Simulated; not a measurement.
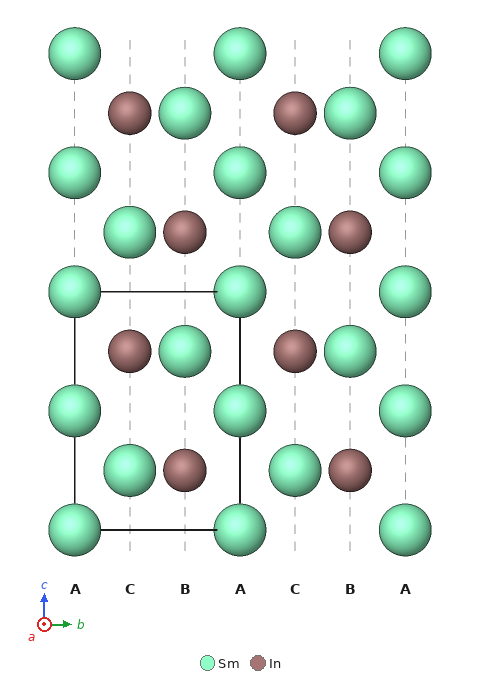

The picture looks along a close-packed row of the hexagonal mesh; c points upwards. The dashed lines mark the three columns A (0, 0), B (1/3, 2/3) and C (2/3, 1/3). The sequence starts with the first layer at or above the cell's origin.

The compound is Sm₂In, taken as a calculation's input that goes back to an entry of the Crystallography Open Database (an earlier step may have relaxed or displaced it).

Question: List the layers of one repeat.

Answer: Sm(A) – In(B)+Sm(C) – Sm(A) – Sm(B)+In(C) (four layers in 6.81 Å).

The calculation behind this (6 atoms in its input) was stopped at its time limit after 40 min of wall time on 2 threads (processor not recorded). The program was a development build.
